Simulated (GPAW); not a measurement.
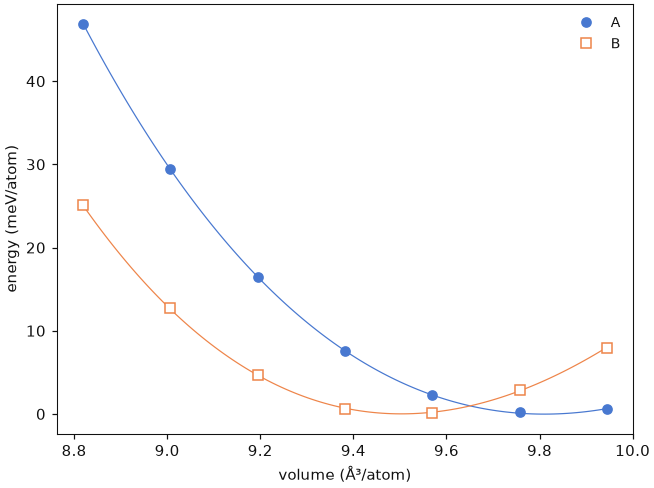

The figure compares two calculations of the energy against volume, each curve from its own zero. The first is for MgO₂, space group Pa-3 (No. 205).

The cell holds 12 atoms.

Calculation (GPAW 26.7.0): PAW DFT in plane waves, on a grid or in atomic orbitals, no spin polarisation; energies at scaled volumes of the given cell, shape and fractions fixed, counted from the fit's minimum, third-order Birch-Murnaghan fit. Level: BLYP with D3(BJ).

```csv
setting,value
k mesh,4×4×4
occupations,Fermi–Dirac
smearing width,0.05 eV
potentials,PAW data sets made by gpaw setup for the functional
wave cutoff,800 eV
program settings,basis pw
```

In the second, the level changes from BLYP with D3(BJ) to BLYP with D3.

### Which of A and B is the second calculation, and what did the change do?

A. The equilibrium volume rises from 9.50 to 9.81 Å³/atom (+3.3 %) and the bulk modulus falls from 138 to 118 GPa (−14 %).

For both, limits of the calculation: coarse k mesh; the atomic fractions, and in a volume scan the shape, are frozen while scaling, which makes layered, chain and framework solids too stiff.

V0 and the bulk modulus come from third-order Birch–Murnaghan fits.

Wall time of the runs with 12 atoms in the input: BLYP+D3 equation of state, 5.3 min; BLYP+D3(BJ) equation of state, 5.5 min. They ran on one thread of Intel Xeon 6975P-C (Granite Rapids). The times give a sense of scale, and aren't a controlled comparison. The hosts were shared, so the times are rough.
